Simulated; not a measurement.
## Single-point calculation of W3O8 (part 2 of 2)

W3O8 (C222, 11 atoms in the cell); DFT r2SCAN, scalar-relativistic, plane waves, PAW, spin-polarised; cutoff 500 eV, 4×4×6 k-mesh, Gaussian smearing of 0.1 eV, collinear spins. The structure derives from an entry of the Crystallography Open Database. It belongs to a series of runs on one base structure; here: structure reported for this formula (C222, No. 21).

Geometry of the input (Å; fractional positions):
```
3.1930  -5.2150  0.0000
3.1930  5.2150  0.0000
0.0000  0.0000  3.7980
W  0.0000  0.0000  0.0000
W  0.6760  0.3240  0.0000
W  0.3240  0.6760  0.0000
O  0.5000  0.5000  0.0000
O  0.0000  0.0000  0.5000
O  0.6980  0.3020  0.5000
O  0.3020  0.6980  0.5000
O  0.0050  0.3090  0.1500
O  0.9950  0.6910  0.1500
O  0.3090  0.0050  0.8500
O  0.6910  0.9950  0.8500
```

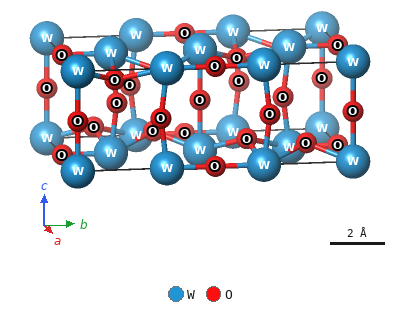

The structure (ball-and-stick view of the cell 2 times as large as that of the calculation, set on its symmetry axes, seen slightly off an axis). An atom can appear more than once, as a periodic image.

```
SCF converged after 19 iterations
Magnetization: 1.8514 μB (45.9257 up, 44.0743 down)
Absolute magnetization: 2.0938 μB (∫|ρ↑−ρ↓|, with the PAW one-centre terms)
Spin contamination: 0.0244 ħ² per cell (⟨S²⟩ above its minimum at these occupations)
Per-site moments (μB) at R_I (Å): [(0.2896446768027886, 0.7833375), (0.25539531910727914, 0.757218), (0.25539531910727875, 0.757218), (-0.01000827783446948, 0.757218), (-0.032396185760753746, 0.7833375), (-0.01281235211435146, 0.7890352890310499), (-0.012812352114351343, 0.7890352890310499), (0.0027826536526787894, 0.8086615312812389), (0.0027826536526789096, 0.8086615312812393), (0.002782653652679032, 0.8086615312812389), (0.0027826536526789724, 0.8086615312812393)]
Free energy (F): -35738.371789 eV
Harris-Foulkes:  -35738.371789 eV  (|F-HF|=1.62e-8)
Internal energy: -35738.354826 eV  (E = F + TS)
E sigma→0 (E₀):  -35738.363307 eV
Entropy (-TS):   -0.016963 eV (-1.542 meV/atom)
Fermi energy:    11.379654 eV
--- Per-component energies (eV) ---
  E_band       = -782.027531
  E_kinetic    = 2750.516179
  E_local      = -6026.509354  (includes V_loc(G=0)·N_el)
  E_nonlocal   = 377.184618
  E_hartree    = 2163.210469
  E_xc         = -1326.943526
  E_vxc        = -1613.215338  (∫ρ·V_xc dr)
  E_paw        = -27055.369821  (= ΣΔE_a)
  E_vpaw       = -689.620820  (= ΣTr[D̂ρ^β])
  E_aug_tail   = 0.007959  (compensation charges beyond the density's cutoff)
  E_vtau       = 93.186236  (kinetic-family band-sum trace: ∫τ·v_τ [+ j·A + Jᵃ·Aᵃ] dr)
  E_ewald      = -6618.431976
  E_core_change = -2.019374  (= ΣΔE_core)
  E_smearing   = -0.016963  (= −TS)
  E_closure    = 0.000000  (closes the sum)
  Σ components = -35738.371789   (vs F -35738.371789, Δ=0.00e0)
--- Forces (eV/Å), atoms counted from 1 ---
  atom   1  W      0.00000000     0.00000000     0.00000000
  atom   2  W      0.00000000    -4.84581268     0.00000000
  atom   3  W      0.00000000     4.84581268     0.00000000
  atom   4  O      0.00000000     0.00000000     0.00000000
  atom   5  O      0.00000000     0.00000000     0.00000000
  atom   6  O      0.00000000     2.86428465     0.00000000
  atom   7  O      0.00000000    -2.86428465     0.00000000
  atom   8  O      3.06508302    -0.14307634    -3.12907758
  atom   9  O     -3.06508302     0.14307634    -3.12907758
  atom  10  O      3.06508302     0.14307634     3.12907758
  atom  11  O     -3.06508302    -0.14307634     3.12907758
  max |Σ_I F_I| component: 0.00e0 eV/Å
--- Stress (GPa, compression-positive) ---
       -2.174030       0.000000       0.000000
        0.000000       8.510397       0.000000
        0.000000       0.000000      -6.623262
  P = ⅓ Tr σ = -0.0956 GPa (-0.956 kbar)
--- Band table (eV; the first three rows and the last of 56) ---
  k-point 0 ↑: bands = ["-67.2203", "-67.2182", "-66.5155", "-31.0083", "-30.9325", "-30.7785", "-30.7581", "-30.7021", "-30.6522", "-30.2022", "-30.1892", "-30.1884", "-10.9747", "-9.9669", "-9.5670", "-9.4167", "-8.8098", "-8.7834", "-8.5450", "-8.0544", "2.1665", "2.9187", "3.3711", "4.3588", "4.4332", "4.8673", "5.2077", "5.6417", "5.7889", "6.0029", "6.1972", "6.5146", "6.6521", "6.9439", "7.1318", "7.1948", "7.7238", "7.8447", "7.9543", "8.4819", "8.6145", "8.6344", "8.9406", "9.2619", "10.3074", "10.3731", "10.9581", "11.3113", "12.1393", "12.5641", "13.4056", "13.7329", "14.1411", "14.2736", "14.6016", "15.4954", "16.5616", "16.7227", "16.9859", "17.0924", "20.0701", "20.4365"]
  k-point 1 ↑: bands = ["-67.2202", "-67.2181", "-66.5154", "-31.0073", "-30.9315", "-30.7910", "-30.7748", "-30.7103", "-30.6559", "-30.2124", "-30.2011", "-30.1872", "-10.8720", "-9.8719", "-9.2792", "-9.1264", "-8.9449", "-8.5172", "-8.4762", "-8.0539", "2.1599", "2.8267", "3.2968", "4.0685", "4.2204", "4.7626", "4.9150", "5.1188", "5.1420", "5.5853", "5.6116", "5.8457", "6.0443", "6.7020", "6.9448", "7.0482", "7.2992", "7.9075", "8.1252", "8.2192", "8.5503", "8.5960", "9.2159", "9.3368", "10.8723", "11.0862", "11.2778", "11.5550", "12.1054", "12.9287", "13.5456", "13.9937", "14.0516", "14.4598", "14.7392", "16.4354", "16.6673", "17.4173", "18.0276", "18.0666", "20.1202", "20.4503"]
  k-point 2 ↑: bands = ["-67.2199", "-67.2179", "-66.5153", "-31.0052", "-30.9295", "-30.8235", "-30.8114", "-30.7188", "-30.6600", "-30.2582", "-30.1988", "-30.1848", "-10.7169", "-9.6489", "-9.1239", "-8.7162", "-8.4306", "-8.3543", "-7.9905", "-7.9515", "2.1420", "2.5646", "2.9584", "3.1401", "3.2797", "3.7665", "3.8954", "4.1921", "4.7368", "4.8401", "5.2012", "5.2301", "5.4058", "5.7398", "6.2939", "6.7903", "7.2523", "7.8158", "8.1739", "8.3794", "8.6508", "8.8641", "9.2640", "9.7804", "10.9199", "12.3066", "12.4776", "12.4817", "12.7389", "13.7083", "14.0554", "14.1859", "14.3508", "14.7004", "15.1435", "16.6011", "17.1977", "18.4367", "19.3544", "19.3603", "20.5145", "20.5507"]
  k-point 27 ↓: bands = ["-66.8966", "-66.8952", "-66.1862", "-30.6718", "-30.6017", "-30.3162", "-30.2936", "-30.2066", "-30.1542", "-30.0792", "-29.7218", "-29.4557", "-10.3524", "-9.3069", "-9.2061", "-8.9436", "-8.7134", "-8.0530", "-7.7753", "-7.5767", "2.2541", "2.4010", "2.4914", "2.7014", "3.2666", "3.6083", "3.7682", "3.9332", "4.0855", "4.1927", "5.5035", "5.7024", "5.7216", "6.0619", "6.6898", "6.7026", "7.6659", "7.6777", "7.8213", "8.0966", "8.4189", "8.8210", "9.1548", "9.4892", "12.3342", "12.5689", "13.4901", "13.5857", "13.7916", "14.4842", "14.7178", "14.8194", "14.9639", "15.5018", "15.7074", "17.1509", "18.6909", "19.5027", "19.5332", "19.5336", "20.0097", "21.3408"]
--- Löwdin populations: 11 sites ---
  site symbol       q [e]    m [muB]
     0      W     12.2096     0.6730
     1      W     12.2113     0.6117
     2      W     12.2113     0.6117
     3      O      6.5730    -0.0132
     4      O      6.6060    -0.0379
     5      O      6.5653    -0.0170
     6      O      6.5653    -0.0170
     7      O      6.6493     0.0017
     8      O      6.6493     0.0017
     9      O      6.6493     0.0017
    10      O      6.6493     0.0017
  spilling = 0.005122 (of n_electrons = 90.000000)
```

File populations.tsv:
```
# site	symbol	l	j	q_up	q_dn
# orbitals = lowdin
# n_electrons = 90.000000
# spilling = 0.005122
0	W	0_5S	-	0.989479	0.989424
0	W	0_6S	-	0.269043	0.221202
0	W	1_5P	-	2.992417	2.992142
0	W	2_5D	-	2.190315	1.565529
1	W	0_5S	-	0.990125	0.989939
1	W	0_6S	-	0.253699	0.228952
1	W	1_5P	-	2.992625	2.991970
1	W	2_5D	-	2.175077	1.588938
2	W	0_5S	-	0.990125	0.989939
2	W	0_6S	-	0.253699	0.228952
2	W	1_5P	-	2.992625	2.991970
2	W	2_5D	-	2.175077	1.588938
3	O	0_2S	-	0.860601	0.853806
3	O	1_2P	-	2.419272	2.439284
4	O	0_2S	-	0.876240	0.876461
4	O	1_2P	-	2.407794	2.445475
5	O	0_2S	-	0.879946	0.878982
5	O	1_2P	-	2.394191	2.412202
6	O	0_2S	-	0.879946	0.878982
6	O	1_2P	-	2.394191	2.412202
7	O	0_2S	-	0.901338	0.899059
7	O	1_2P	-	2.424163	2.424749
8	O	0_2S	-	0.901338	0.899059
8	O	1_2P	-	2.424163	2.424749
9	O	0_2S	-	0.901338	0.899059
9	O	1_2P	-	2.424163	2.424749
10	O	0_2S	-	0.901338	0.899059
10	O	1_2P	-	2.424163	2.424749
```

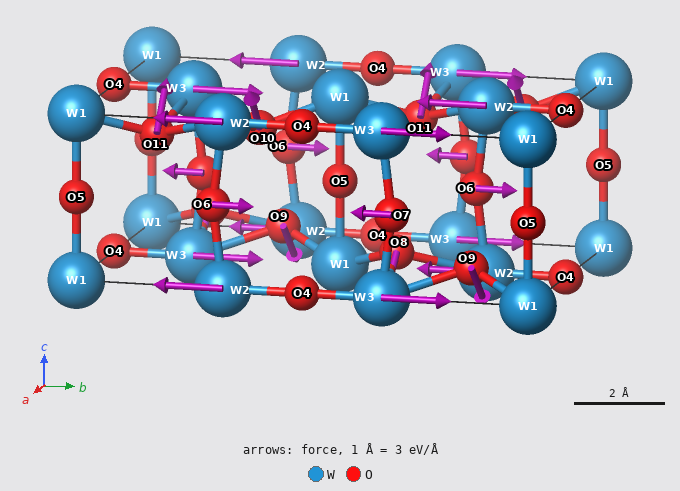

Forces on the atoms as pink arrows (ball-and-stick view of the cell 2 times as large as that of the calculation, set on its symmetry axes, seen slightly off an axis; atoms are numbered from 1 in the order of the input). The largest act on W2, W3 (4.85 eV/Å); O8, O9, O10, O11 (4.38 eV/Å); O6, O7 (2.86 eV/Å). The geometry is not a stationary point of this energy.

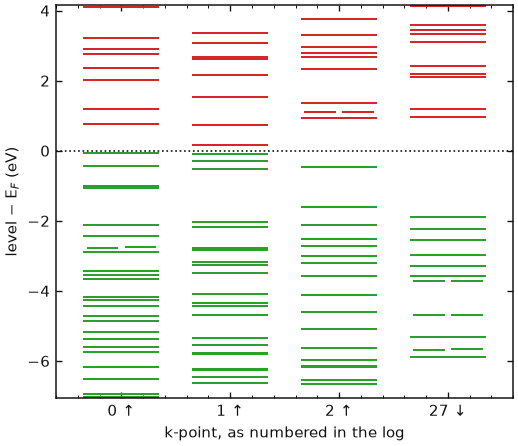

Kohn–Sham levels near the Fermi level (dotted) at the few k-points that the log prints; levels within 0.02 eV of each other stand side by side. The system is metallic on the full mesh.

Run time: the r2SCAN single point behind this (11 atoms in its input) needed 2.5 min of wall time on one thread of Arm Neoverse V2, with a peak memory of 0.84 GiB. The command was `dft run input.yaml --threads 1 --pin off --max-ram 3072MiB --backend cpu --events-out ev --progress --plain --runs-dir out`. The host was shared, and the program was a development build.
